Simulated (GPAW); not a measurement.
This input was run:

```python
from ase.dft.bandgap import bandgap
from ase.io import write
from ase.spacegroup import crystal
from ase.parallel import parprint
from gpaw import GPAW, PW

# Pd 1a
# Li 1d
# H 1c
atoms = crystal(['Pd', 'Li', 'H'],
                basis=[[0.0, 0.0, 0.0],
                       [0.5, 0.5, 0.5],
                       [0.5, 0.5, 0.0]],
                spacegroup=123, setting=1,  # P4/mmm
                cellpar=[2.7794667, 2.7794667, 3.90431543, 90.0, 90.0, 90.0],
                primitive_cell=True)

calc = GPAW(mode=PW(800),
            xc='LDA',
            kpts={'size': (4, 4, 3), 'gamma': True},
            occupations={'name': 'fermi-dirac', 'width': 0.05},
            magmoms=[[0.0, 0.0, 0.0], [0.0, 0.0, 0.0], [0.0, 0.0, 0.0]],
            soc=True,
            symmetry='off',
            nbands=34,
            convergence={'density': 1e-05, 'energy': 1e-05},
            maxiter=150,
            txt='gpaw.txt')
atoms.calc = calc
energy = atoms.get_potential_energy()
forces = atoms.get_forces()
calc.write('gs.gpw')
write('result.traj', atoms)
parprint(f'Energy: {energy:.6f} eV')
parprint('Forces (eV/A):')
parprint(forces.round(4))
parprint('Moments:')
parprint(calc.get_non_collinear_magnetic_moments().round(3))
parprint('Fermi level:', round(calc.get_fermi_level(), 4), 'eV')
parprint(f'Gap: {bandgap(calc)[0]:.4f} eV, direct: {bandgap(calc, direct=True)[0]:.4f} eV')

path = atoms.cell.bandpath('GXMGZRAZ,XR,MA', npoints=100, eps=1e-4)
bs_calc = calc.fixed_density(kpts=path, symmetry='off', nbands=54,
                             convergence={'bands': 'CBM+6.0', 'eigenstates': 1e-6}, txt='bands.txt')
bs = bs_calc.band_structure()
bs.write('bs.json')
parprint(f'Gap on the path: {bandgap(bs_calc)[0]:.4f} eV')
```

System: LiPdH, space group P4/mmm (No. 123), 3 atoms in the cell.

Computed with GPAW 26.7.0: LDA, the program's PAW data sets (release 1.2.1) made for this functional, spin-orbit coupling, no magnetisation, 4×4×3 k mesh, 800 eV cutoff, Fermi-Dirac smearing of 0.05 eV.

What will the band structure look like? The path is Γ–X–M–Γ–Z–R–A–Z|X–R|M–A.

A metal: 4 spinor bands cross the Fermi level along this path (the two partners of a degenerate pair count as two). Bands cross the Fermi level on X–M, M–Γ, Γ–Z, R–A, A–Z and X–R, and not on Γ–X, Z–R and M–A. At M the nearest levels lie 0.58 eV below and 1.31 eV above the Fermi level.

The k mesh is coarse (spacing up to 0.57 Å⁻¹), so the values aren't converged. This program's spin-orbit splittings come out too wide for heavy elements. The cell comes from a database of computed structures, and whether it is the stable form of this composition wasn't checked. Bands are joined in order of energy, so crossings between the computed points show as kinks or gaps.

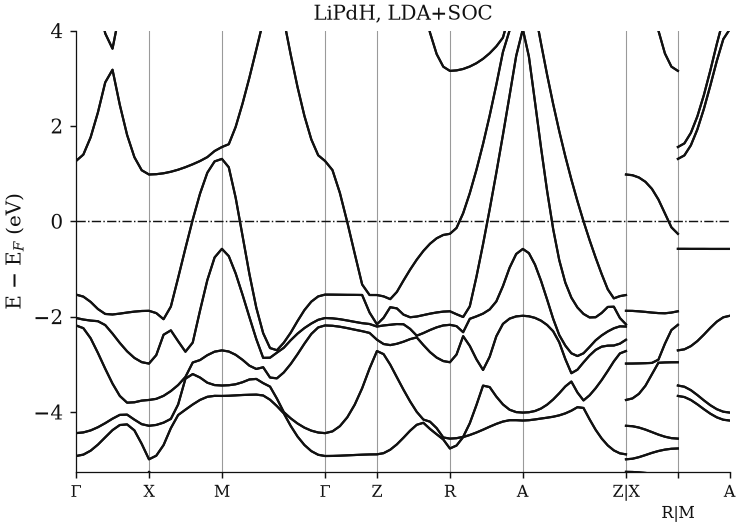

Band structure. Energies are counted from the Fermi level.

Cost: the LDA band structure with spin-orbit coupling behind this (3 atoms in its input) took 4.3 min on 4 MPI ranks of Intel Xeon Platinum 8259CL (Skylake/Cascade Lake). The host was shared with other jobs.
